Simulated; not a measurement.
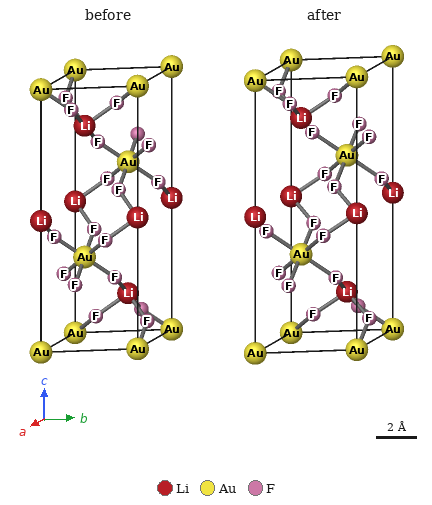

Left: solid LiAuF$_{6}$ (set up in R-3) in its unrelaxed database cell. Right: the same structure after one change, at the same scale. A ball-and-stick model of the conventional cell (3 times the calculation's cell), seen slightly off an axis. Lengths and directions refer to the drawn axes.

Level of theory: DFT PBE, scalar-relativistic, plane waves, PAW. (plane-wave cutoff 420 eV; k-point mesh 6 × 6 × 6; occupations gaussian; smearing width 0.02 eV; no spin polarisation)

**What was changed?**

The cell is strained by +3.8 % along c and +5.3 % across it (volume +15.1 %) and the F atoms are displaced by 0.18 Å relative to the cell. No relaxation follows.

**What does the change do?**

Energy change: +268 meV per atom. The pressure goes from 4.5 to −14.2 GPa. The largest forces, 2.4 eV/Å, act on 6 F atoms of the calculation's cell. The forces mostly point back along the displacements (cosine −0.90). Some distances before and after: Au–F 1.919 → 2.171 Å, F–Li 1.996 → 2.042 Å. The space group stays R-3 (No. 148).

Of two timed runs behind this (PBE single point; inputs of 8 atoms), the shorter needed 12 s of wall time and the longer 17 s, on one thread of Intel Xeon at 2.7 GHz. The hosts were shared with other jobs. The program was a development build.
